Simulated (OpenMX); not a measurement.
**A series of single points on Tc**

System: Tc (P6₃/mmc, 2 atoms in the cell).
Method: Kohn-Sham DFT of a periodic cell, PBE, OpenMX 2013 PBE set, no spin polarisation (OpenMX 3.8.5).

The 7 runs differ only in the geometry, by an even scaling of the cell at fixed fractional positions. The structure derives from an entry of the Crystallography Open Database.

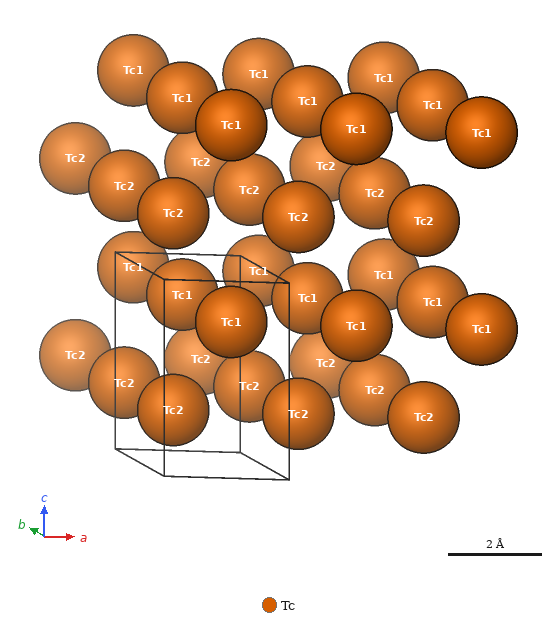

Figure 1. The structure of run 4 (spheres-only view of the cell of the calculation, repeated 3 × 3 × 2, seen slightly off an axis; atoms are numbered from 1 in the order of the input). An atom can appear more than once, as a periodic image.

## Input of run 4
```
System.CurrrentDirectory             ./
System.Name                          Tc
DATA.PATH                            ./DFT_DATA13
level.of.stdout                      1
level.of.fileout                     0
Species.Number                       1
<Definition.of.Atomic.Species
  Tc  Tc7.0-s3p2d1           Tc_PBE13
Definition.of.Atomic.Species>

Atoms.Number                         2
Atoms.SpeciesAndCoordinates.Unit     FRAC
<Atoms.SpeciesAndCoordinates
    1  Tc    0.6666666667    0.3333333333    0.7500000000   7.500  7.500
    2  Tc    0.3333333333    0.6666666667    0.2500000000   7.500  7.500
Atoms.SpeciesAndCoordinates>

Atoms.UnitVectors.Unit               Ang
<Atoms.UnitVectors
     2.7400000000    0.0000000000    0.0000000000
    -1.3700000000    2.3729096064    0.0000000000
     0.0000000000    0.0000000000    4.3980000000
Atoms.UnitVectors>

scf.XcType                           GGA-PBE
scf.SpinPolarization                 off
scf.ElectronicTemperature            580.226
scf.energycutoff                     400.0
scf.maxIter                          100
scf.EigenvalueSolver                 band
scf.Kgrid                            11 11 7
scf.Mixing.Type                      rmm-diisk
scf.Init.Mixing.Weight               0.05
scf.Min.Mixing.Weight                0.001
scf.Max.Mixing.Weight                0.3
scf.Mixing.History                   25
scf.Mixing.StartPulay                8
scf.criterion                        1.0e-8
scf.stress.tensor                    on
MD.Type                              nomd
Band.dispersion                      on
Band.Nkpath                          9
<Band.kpath
   17   0.000000  0.000000  0.000000    0.500000  0.000000  0.000000  G M
   10   0.500000  0.000000  0.000000    0.333333  0.333333  0.000000  M K
   20   0.333333  0.333333  0.000000    0.000000  0.000000  0.000000  K G
    9   0.000000  0.000000  0.000000    0.000000  0.000000  0.500000  G A
   17   0.000000  0.000000  0.500000    0.500000  0.000000  0.500000  A L
   10   0.500000  0.000000  0.500000    0.333333  0.333333  0.500000  L H
   20   0.333333  0.333333  0.500000    0.000000  0.000000  0.500000  H A
    9   0.500000  0.000000  0.500000    0.500000  0.000000  0.000000  L M
    9   0.333333  0.333333  0.000000    0.333333  0.333333  0.500000  K H
Band.kpath>
```

Command:
```bash
openmx Tc.dat -nt 1 > Tc.std
```

Run 5 has the same physical settings and fractional positions; its lattice vectors (Å) are:
```
   2.758146    0.000000    0.000000
  -1.379073    2.388625    0.000000
   0.000000    0.000000    4.427127
```

## Results, with one run withheld

```tsv
run	volume per atom (Å³)	free energy per atom, from the lowest run given (meV)
1	13.440	134.73
2	13.726	78.80
3	14.011	38.87
4	14.297	13.31
5	14.583	?
6	14.869	0.00
7	15.155	9.43
```

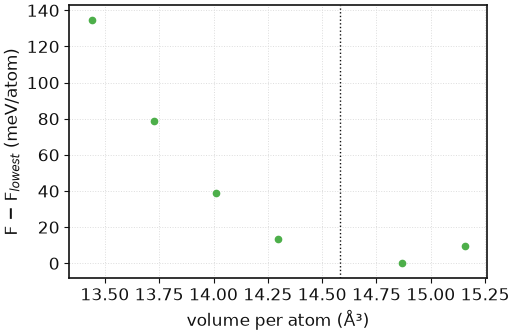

Figure 2. Free energy per atom of the runs given; the dotted line marks run 5.

What should run 5 give?

A cubic polynomial in V^(−2/3) (the Birch–Murnaghan form), fitted to the 6 runs given, misses them by at most 0.09 meV per atom. With x = V^(−2/3) − 0.17031 Å⁻², it reads F = 18.304 + 9628.6 x + 1.2062e+06 x² + 1.9589e+06 x³ (meV per atom). At run 5 it gives 0.83 meV per atom, and the run itself gives 0.85. The fit has its minimum at 14.748 Å³ per atom, where V d²F/dV² gives 316 GPa. Cell shape and fractional positions are held, so this is the stiffness under even scaling; the relaxed bulk modulus wasn't computed.

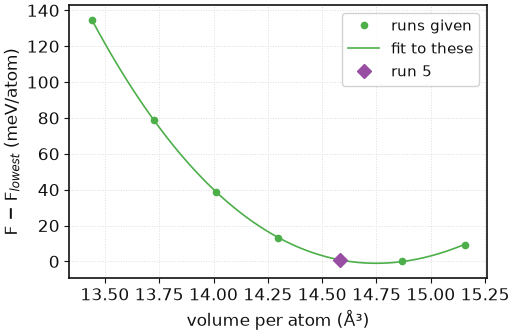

Figure 3. The fit and the withheld run.

## Some lines of the output (run 5)
```
[...]
  Cell_Volume =    196.826541508207 (Bohr^3)
        Total energy (Hartree) at MD = 1
   kloop=0
   kloop=1
   kloop=423
```

Notes: With a small basis of atomic orbitals these values can differ much from converged plane-wave results.

Wall times with 2 atoms in the input: PBE single point (6 runs), 2 to 3 min each; PBE band structure, 2.8 min. They ran on one thread of Intel Xeon Platinum 8375C (Ice Lake). This isn't a like-for-like benchmark. The hosts were shared, so the times are rough.
